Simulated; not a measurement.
# CuCl: uniaxial strain along c, part 3 of 4

A series on CuCl: uniaxial strain along c, -4.5 to +4.5 %; the lengths of a and b and the atoms relax, the angles are held. Wanted: energy, stress and any gap along the series.

DFT PBE, scalar-relativistic, plane waves, PAW. The steps go on from the part before.

### 10 Seeking the band edges at -3.0 %

Input file input.yaml:

```yaml
crystal:
  lattice:
    - [3.8598379879, 0.0, 0.0]
    - [-1.929918994, 3.342717752, 0.0]
    - [0.0, 0.0, 6.1338683323]
  atoms:
    - { symbol: Cu, position: [0.6666666578, 0.3333333422, 0.8785004637] }
    - { symbol: Cu, position: [0.3333333422, 0.6666666578, 0.3785004637] }
    - { symbol: Cl, position: [0.6666666728, 0.3333333272, 0.4964995363] }
    - { symbol: Cl, position: [0.3333333272, 0.6666666728, -0.0035004637] }
basis:
  ecutwfc: 420
kpoints:
  mp_grid: { grid: [12, 12, 6] }
  band_path: { path: [VBM, CBM], npoints: 2 }
hamiltonian:
  xc: pbe
scf:
  occupations: { method: gaussian, width: 0.02 }
output:
  forces: true
  stress: true
  eigenvalues: true
checkpoint:
  read: start.run
  write: ck
  compress: false
  write_wavefunctions: false
  write_every: 100000
```

Launch:

```sh
dft run input.yaml --threads 1 --pin off --max-ram 2560MiB --backend cpu --events-out ev --progress --plain --runs-dir out
```

Log:

```text
Warning: RAYON_NUM_THREADS=1 ignored (pool sized by the plan → 1); use --threads N
Engine: dft, aarch64-unknown-linux-gnu
Pseudopotentials: kind: paw
Pseudopotential: Cu, paw, valence charge 19, recommended cutoff 420 eV (normal), Cu.paw
Pseudopotential: Cl, paw, valence charge 7, recommended cutoff 420 eV (normal), Cl.paw
Functional definition: PBE
  parameter kappa = 0.804
  parameter beta = 0.06672455060314922
  exchange = pbe_x(kappa = kappa, mu = beta*pi^2/3)
  correlation = pbe_c(beta = beta)
Crystal: 4 atoms, lattice volume = 79.141 Å³
Basis set: ecut = 420 eV, 1557 PW (Γ), exchange–correlation on 54×54×90 points (8 copies of the dense FFT grid, shifted against one another)
Bands: 32, of which v1, the nominal top of the filled ones, is band 26 counted from 1 (25 counted from 0)
Symmetry: 12 space group operations
Space group: P63mc (ITA 186), of the structure as read, at distance tolerance 4.3e-5 Å
k-points: 76 of 864 (time reversal used)
Non-local potential: Cu, projectors of the file, l = 0: 3, l = 1: 2, l = 2: 3, l = 3: 1
Non-local potential: Cl, projectors of the file, l = 0: 2, l = 1: 2, l = 2: 2
PAW form: soft (Blöchl's): semilocal exchange-correlation on the pseudo side does not see the compensation charge
PAW one-centre angular grid: Cu, 590 points (default); XC on 64 Gauss nodes
PAW one-centre angular grid: Cl, 110 points (default); XC on 64 Gauss nodes
Initial density: read from a saved state, or passed on in memory by an earlier SCF of this step, an earlier step, the calling program or the single point that the run made first
Stability of the state it starts from, as read at its close in the unpolarized treatment: not read negative (Ritz values of 1 − χ₀K, real part plus size of imaginary part, from 0.63 to 1.2, by its mixing steps under the symmetry group of the SCF that read it)
Initial wavefunctions: pseudopotential atomic-orbital guess
Functional: x = pbe(κ = 0.804, μ = 0.2195149727645171), c = pbe(β = 0.06672455060314922)
iter 1 solved again at ethr=2.40e-7 eV; its pass at ethr=3.10e-3 eV (dr2=1.25e-4 eV) is discarded
SCF iter   1: F=—  HF=-15410.845356 eV  |F-HF|=—  |Δ(HF+E_count)|=         —  Δρ=1.12e-6  dr2=8.62e-10  ethr=2.40e-7  ⟨swp⟩=3.0  Hψ=16279  notcnv=0
eigensolver tolerance schedule: the retry pair's looser diagonalisation over-reported the residual by 144548.00 of it (diagonalisation noise at an unbounded share of the residual, at the tolerance the schedule requests for it); recorded, not acted on — ethr = c·dr2/N_el stays at c = 1.0e-1
preconditioner: auto → Resta (q_TF=auto, 2.544 Å⁻¹)  ε∞=7.7  [insulator: Δε(μ)=0.573 eV  Ē_g=9.654 eV  σ=0.020 eV  W_gap=1.00  n_scr=22 (ndim 8)  ℏωp=25.0 eV  f_vac=0.137  D(μ)=0.00/eV (n_scr^D=0)  ε∞_Penn≈7.7]
SCF iter   2: F=—  HF=-15410.845354 eV  |F-HF|=—  |Δ(HF+E_count)|=   2.11e-6  Δρ=1.70e-6  dr2=1.45e-9  ethr=1.66e-12  ⟨swp⟩=5.8  Hψ=10169  notcnv=0
SCF iter   3: F=-15410.845354 eV  HF=-15410.845354 eV  |F-HF|=1.47e-10  |Δ(HF+E_count)|=  3.73e-10  Δρ=4.77e-7  dr2=1.58e-10  ethr=1.66e-12  ⟨swp⟩=1.2  Hψ=5945  notcnv=0
SCF 1 converged in 3 iterations: F = -15410.845354 eV  dr2 = 1.58e-10
NSCF: frozen V_eff on 28 k-points
NSCF: frozen V_eff on 28 k-points
NSCF: frozen V_eff on 2 k-points
NSCF: frozen V_eff on 3 k-points
NSCF: frozen V_eff on 3 k-points
NSCF: frozen V_eff on 3 k-points
NSCF: frozen V_eff on 3 k-points
NSCF: frozen V_eff on 3 k-points
NSCF: frozen V_eff on 3 k-points
SCF converged after 3 iterations
Free energy (F): -15410.845354 eV
Harris-Foulkes:  -15410.845354 eV  (|F-HF|=1.47e-10)
Internal energy: -15410.845354 eV  (E = F + TS)
E sigma→0 (E₀):  -15410.845354 eV
Fermi energy:    7.704115 eV
--- Per-component energies (eV) ---
  E_band       = -1036.375945
  E_kinetic    = 924.106887
  E_local      = -11748.967572  (includes V_loc(G=0)·N_el)
  E_nonlocal   = 873.481091
  E_hartree    = 5169.516388
  E_xc         = -387.915163
  E_vxc        = -468.013458  (∫ρ·V_xc dr)
  E_paw        = -4676.139157  (= ΣΔE_a)
  E_vpaw       = -956.017498  (= ΣTr[D̂ρ^β])
  E_aug_tail   = 0.000753  (compensation charges beyond the density's cutoff)
  E_ewald      = -5564.928581
  E_smearing   = -0.000000  (= −TS)
  E_closure    = 0.000000  (closes the sum)
  Σ components = -15410.845354   (vs F -15410.845354, Δ=0.00e0)
--- Forces (eV/Å), atoms counted from 1 ---
  atom   1  Cu     0.00000000     0.00000000    -0.00000121
  atom   2  Cu    -0.00000000    -0.00000000    -0.00000121
  atom   3  Cl    -0.00000000    -0.00000000     0.00000155
  atom   4  Cl     0.00000000     0.00000000     0.00000155
  max |Σ_I F_I| component: 6.91e-7 eV/Å
--- Stress (GPa, compression-positive) ---
       -0.001726       0.000000       0.000000
       -0.000000      -0.001726      -0.000000
        0.000000      -0.000000       1.499396
  P = ⅓ Tr σ = 0.4986 GPa (4.986 kbar)
--- Band table (eV; the first three rows and the last of 76) ---
[... 4 lines left out ...]
```

Run time: 44 s. Hardware: 1 thread of Arm Neoverse N1, shared host; peak memory 0.4 GiB.

The edges found: valence top at (0.000, 0.000, 0.000), conduction bottom at (0.000, 0.000, 0.000), gap 0.573 eV.

### 11 Strain +3.0 %

Input file input.yaml:

```yaml
crystal:
  lattice:
    - [3.7895576527, 0.0, 0.0]
    - [-1.8947788264, 3.2818531964, 0.0]
    - [0.0, 0.0, 6.5132828683]
  atoms:
    - { symbol: Cu, position: [0.6666666846, 0.3333333154, 0.8685974735] }
    - { symbol: Cu, position: [0.3333333154, 0.6666666846, 0.3685974735] }
    - { symbol: Cl, position: [0.666666685, 0.333333315, 0.5064025265] }
    - { symbol: Cl, position: [0.333333315, 0.666666685, 0.0064025265] }
basis:
  ecutwfc: 420
kpoints:
  mp_grid: { grid: [12, 12, 6] }
hamiltonian:
  xc: pbe
scf:
  occupations: { method: gaussian, width: 0.02 }
output:
  forces: true
  stress: true
  eigenvalues: true
  write_density: true
  write_potential: true
  elf: true
  volumetric_format: npy
relax:
  adjacent_minimum: "off"
  f_tol: 0.008
  max_steps: 40
  cell: { stress_tol: 0.015, fix: [c, angles] }
```

Launch:

```sh
dft run input.yaml --threads 1 --pin off --max-ram 2560MiB --backend cpu --events-out ev --progress --plain --runs-dir out
```

Log:

```text
Warning: crystal.symmetry: narrowed to the stabiliser of the fixed cell quantities (relax.cell.fix) — unitary ops 12 → 4. The narrowing is safe, since a smaller group never makes results wrong: the run goes on under it, on as many k-points as the starting group would need, or more. Excluded: 8 operations that would move a fixed cell quantity at a test strain (relax.cell.fix fixes c, alpha, beta, gamma). The cell can leave their symmetry as it relaxes.
Warning: RAYON_NUM_THREADS=1 ignored (pool sized by the plan → 1); use --threads N
[... 9 set-up lines as earlier in the session ...]
Crystal: 4 atoms, lattice volume = 81.004 Å³
Basis set: ecut = 420 eV, 1581 PW (Γ), exchange–correlation on 54×54×90 points (8 copies of the dense FFT grid, shifted against one another)
Bands: 32, of which v1, the nominal top of the filled ones, is band 26 counted from 1 (25 counted from 0)
[... 1 set-up line as earlier in the session ...]
k-points: 172 of 864 (time reversal used)
[... 8 set-up lines as earlier in the session ...]
SCF iter   1: F=—  HF=-15410.842675 eV  |F-HF|=—  |Δ(HF+E_count)|=         —  Δρ=9.72e-4  dr2=4.00e-4  ethr=1.77e-3  ⟨swp⟩=6.5  Hψ=23920  notcnv=0
preconditioner: auto → Resta (q_TF=auto, 2.534 Å⁻¹)  ε∞=7.7  [insulator: Δε(μ)=0.518 eV  Ē_g=9.537 eV  σ=0.020 eV  W_gap=1.00  n_scr=22 (ndim 8)  ℏωp=24.8 eV  f_vac=0.149  D(μ)=0.00/eV (n_scr^D=0)  ε∞_Penn≈7.7]
SCF iter   2: F=—  HF=-15410.843131 eV  |F-HF|=—  |Δ(HF+E_count)|=   4.56e-4  Δρ=6.76e-4  dr2=2.11e-4  ethr=7.69e-7  ⟨swp⟩=2.8  Hψ=13192  notcnv=0  defer=129
SCF iter   3: F=—  HF=-15410.843087 eV  |F-HF|=—  |Δ(HF+E_count)|=   4.34e-5  Δρ=3.32e-4  dr2=5.78e-5  ethr=4.06e-7  ⟨swp⟩=3.0  Hψ=9638  notcnv=0  defer=129
SCF iter   4: F=—  HF=-15410.843116 eV  |F-HF|=—  |Δ(HF+E_count)|=   2.86e-5  Δρ=1.10e-4  dr2=9.35e-6  ethr=1.11e-7  ⟨swp⟩=2.0  Hψ=7432  notcnv=0  defer=129
SCF iter   5: F=—  HF=-15410.843122 eV  |F-HF|=—  |Δ(HF+E_count)|=   6.40e-6  Δρ=4.60e-5  dr2=1.86e-6  ethr=1.80e-8  ⟨swp⟩=2.0  Hψ=7540  notcnv=0  defer=129
SCF iter   6: F=—  HF=-15410.843124 eV  |F-HF|=—  |Δ(HF+E_count)|=   1.50e-6  Δρ=1.56e-5  dr2=1.61e-7  ethr=3.59e-9  ⟨swp⟩=2.0  Hψ=7946  notcnv=0  defer=129
SCF iter   7: F=-15410.843124 eV  HF=-15410.843124 eV  |F-HF|=6.42e-10  |Δ(HF+E_count)|=   1.22e-7  Δρ=5.72e-6  dr2=1.61e-8  ethr=1.92e-10  ⟨swp⟩=11.2  Hψ=37125  notcnv=0
SCF 1 converged in 7 iterations: F = -15410.843124 eV  dr2 = 1.61e-8
relax step   1: F+E_penalty+E_count = -15410.84312403 eV  Δ(F+E_penalty+E_count) = +0.000e0 eV  max|allowed force component| = 4.958e-2 eV/Å  Δτ_max = 0.0000 Å  P = -0.810 GPa  Ω = 81.004 Å³  fix = [c, alpha, beta, gamma]  reactions: c -2.119 GPa; gamma -0.000 GPa/rad  (7 SCF iters, dr2 threshold 1.00e-7 eV, accepted)
[... 10 lines left out ...]
relax step   2: F+E_penalty+E_count = -15410.84372359 eV  Δ(F+E_penalty+E_count) = -5.996e-4 eV  max|allowed force component| = 4.860e-2 eV/Å  Δτ_max = 0.0021 Å  P = -0.719 GPa  Ω = 80.819 Å³  energy of the carried Pulay correction = +6.246e-5 eV  fix = [c, alpha, beta, gamma]  reactions: c -2.032 GPa; gamma -0.000 GPa/rad  (4 SCF iters, dr2 threshold 1.54e-7 eV, accepted)
[... 22 lines left out ...]
relax step   4: F+E_penalty+E_count = -15410.84594788 eV  Δ(F+E_penalty+E_count) = +1.248e-5 eV  max|allowed force component| = 8.596e-4 eV/Å  Δτ_max = 0.0017 Å  P = -0.480 GPa  Ω = 80.299 Å³  energy of the carried Pulay correction = +2.391e-4 eV  fix = [c, alpha, beta, gamma]  reactions: c -1.437 GPa; gamma +0.000 GPa/rad  (6 SCF iters, dr2 threshold 1.59e-8 eV, accepted)
[... 12 lines left out ...]
relax step   5: F+E_penalty+E_count = -15410.84570245 eV  Δ(F+E_penalty+E_count) = +2.454e-4 eV  max|allowed force component| = 8.905e-4 eV/Å  Δτ_max = 0.0000 Å  P = -0.478 GPa  Ω = 80.299 Å³  fix = [c, alpha, beta, gamma]  reactions: c -1.434 GPa; gamma +0.000 GPa/rad  stress off target by 6.43e-4 GPa on what of the cell is left free  SCF on the basis re-selected at this cell (its energy is not comparable with the rows above)  (7 SCF iters)
[... 1 line left out ...]
SCF converged after 7 iterations
Free energy (F): -15410.845702 eV
Harris-Foulkes:  -15410.845702 eV  (|F-HF|=0.00e0)
Internal energy: -15410.845702 eV  (E = F + TS)
E sigma→0 (E₀):  -15410.845702 eV
Fermi energy:    7.436327 eV
--- Per-component energies (eV) ---
  E_band       = -1044.534269
  E_kinetic    = 923.381336
  E_local      = -11779.604763  (includes V_loc(G=0)·N_el)
  E_nonlocal   = 873.860320
  E_hartree    = 5181.064179
  E_xc         = -387.497151
  E_vxc        = -467.433957  (∫ρ·V_xc dr)
  E_paw        = -4676.572481  (= ΣΔE_a)
  E_vpaw       = -956.866331  (= ΣTr[D̂ρ^β])
  E_aug_tail   = 0.000776  (compensation charges beyond the density's cutoff)
  E_ewald      = -5545.477919
  E_smearing   = -0.000000  (= −TS)
  E_closure    = -0.000000  (closes the sum)
  Σ components = -15410.845702   (vs F -15410.845702, Δ=0.00e0)
--- Forces (eV/Å), atoms counted from 1 ---
  atom   1  Cu     0.00000007    -0.00000004    -0.00089035
  atom   2  Cu    -0.00000007     0.00000004    -0.00089035
  atom   3  Cl     0.00000002    -0.00000001     0.00089075
  atom   4  Cl    -0.00000002     0.00000001     0.00089075
  max |Σ_I F_I| component: 8.07e-7 eV/Å
--- Stress (GPa, compression-positive) ---
        0.000643      -0.000000       0.000000
       -0.000000       0.000642      -0.000000
        0.000000      -0.000000      -1.434016
  P = ⅓ Tr σ = -0.4776 GPa (-4.776 kbar)
--- Band table (eV; the first three rows and the last of 172) ---
[... 4 lines left out ...]
--- Relaxed structure (4 steps of the walk, 4 accepted, 1 SCFs on fresh bases) ---
  F+E_penalty+E_count = -15410.84570245 eV   max|allowed force component| = 8.905e-4 eV/Å   (the final SCF, on the basis selected at the relaxed cell)
  cell:  # Å, volume = 80.2992 Å³
    - [3.7730310843594816, 2.8741603103736595e-11, 5.004398342295665e-81]
    - [-1.8865155422046318, 3.267540768309288, 6.318840182423334e-82]
    - [8.601284101151435e-81, 6.220013243756136e-81, 6.5132828683]
  atoms:
    - { symbol: Cu, position: [0.66666664102531, 0.3333333589746901, 0.8654644831415009] }
    - { symbol: Cu, position: [0.33333335897469, 0.6666666410253103, 0.36546448314150065] }
    - { symbol: Cl, position: [0.6666666791655023, 0.3333333208344979, 0.5095355168584993] }
    - { symbol: Cl, position: [0.3333333208344978, 0.6666666791655024, 0.009535516858499276] }
```

Wall time 6.8 min (1 thread of Arm Neoverse N1, shared host); peak memory 0.59 GiB.

Relaxation path:

```csv
step,E - E(step 1) (eV/cell),largest force component (eV/Å),pressure (GPa),volume (Å³)
1,0.0000,0.0496,-0.81,81.00
2,-0.0006,0.0486,-0.72,80.82
3,-0.0028,0.0017,-0.39,80.14
4,-0.0028,0.0009,-0.48,80.30
5,-0.0026,0.0009,-0.48,80.30
```

Step 1 is the start. Step 5 repeats the geometry before it on a plane-wave basis chosen anew for that cell, so its energy need not be comparable with the rows above.

|  | before | after | change |
| --- | --- | --- | --- |
| a (Å) | 3.790 | 3.773 | -0.4 % |
| b (Å) | 3.790 | 3.773 | -0.4 % |
| c (Å) | 6.513 | 6.513 | 0.0 % |
| volume (Å³/atom) | 20.25 | 20.07 | -0.9 % |
| shortest distance (Å) | 2.359 | 2.318 | -1.7 % |
| space group (0.01 Å) | P6_3mc | P6_3mc | same |

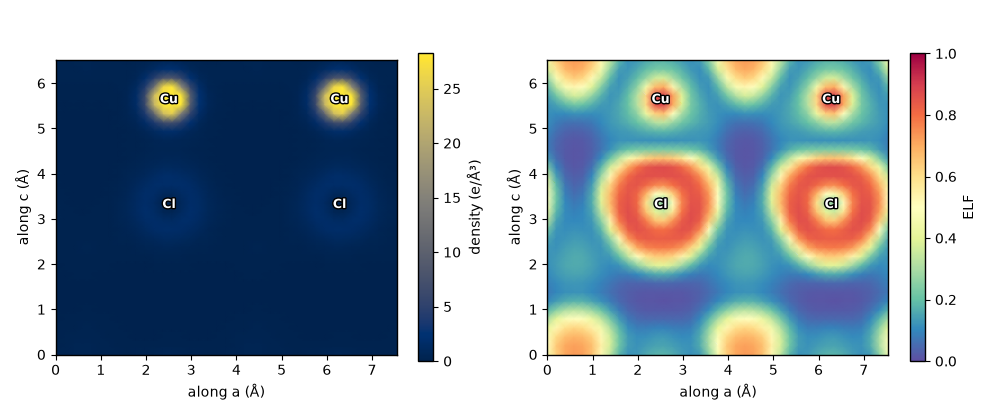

Density (left) and ELF (right) in a lattice plane of the grid's cell (edges 3.77 and 6.51 Å, at 0.333 of the third edge), which holds Cu and Cl. Only atoms in the plane are labelled; the density scale stops at 28.23 e/Å³. Both are smooth fields of the valence electrons: close to the nuclei they are not physical.

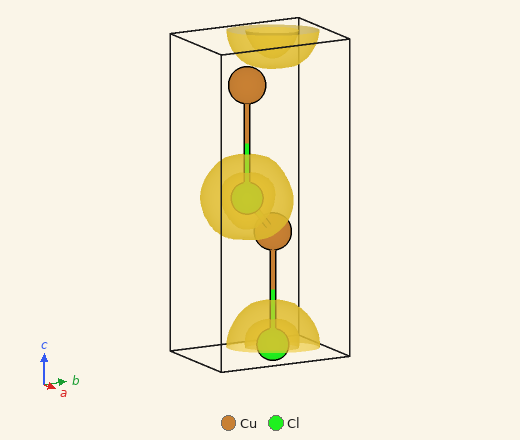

Surface of ELF = 0.82, drawn in one cell.

The highest ELF values outside the cores: 0.88 in the shell around Cl, 0.8 Å from Cl.

### 12 The gap over the whole zone at +3.0 %

Input file input.yaml:

```yaml
crystal:
  lattice:
    - [3.7730310844, 0.0, 0.0]
    - [-1.8865155422, 3.2675407683, 0.0]
    - [0.0, 0.0, 6.5132828683]
  atoms:
    - { symbol: Cu, position: [0.666666641, 0.333333359, 0.8654644831] }
    - { symbol: Cu, position: [0.333333359, 0.666666641, 0.3654644831] }
    - { symbol: Cl, position: [0.6666666792, 0.3333333208, 0.5095355169] }
    - { symbol: Cl, position: [0.3333333208, 0.6666666792, 0.0095355169] }
basis:
  ecutwfc: 420
kpoints:
  mp_grid: { grid: [12, 12, 6] }
  band_path: { path: [VBM, CBM], npoints: 2 }
hamiltonian:
  xc: pbe
scf:
  occupations: { method: gaussian, width: 0.02 }
output:
  forces: true
  stress: true
  eigenvalues: true
checkpoint:
  read: start.run
  write: ck
  compress: false
  write_wavefunctions: false
  write_every: 100000
```

Launch:

```sh
dft run input.yaml --threads 1 --pin off --max-ram 2560MiB --backend cpu --events-out ev --progress --plain --runs-dir out
```

Log, shortened:

```text
[...]
SCF converged after 3 iterations
Free energy (F): -15410.845702 eV
[...]
E sigma→0 (E₀):  -15410.845702 eV
Fermi energy:    7.436328 eV
[...]
--- Forces (eV/Å), atoms counted from 1 ---
  atom   1  Cu    -0.00000000     0.00000000    -0.00089089
  atom   2  Cu    -0.00000000     0.00000000    -0.00089089
  atom   3  Cl    -0.00000000    -0.00000000     0.00089128
  atom   4  Cl     0.00000000     0.00000000     0.00089128
[...]
--- Stress (GPa, compression-positive) ---
        0.000626       0.000000      -0.000000
        0.000000       0.000626       0.000000
       -0.000000       0.000000      -1.434034
  P = ⅓ Tr σ = -0.4776 GPa (-4.776 kbar)
--- Band table (eV; the first three rows and the last of 76) ---
[...]
```

Run time: 44 s. Hardware: 1 thread of Arm Neoverse N1, shared host; peak memory 0.4 GiB.

The edges found: valence top at (0.000, 0.000, 0.000), conduction bottom at (0.000, 0.000, 0.000), gap 0.567 eV.

(Part 3 of 4 ends here.)
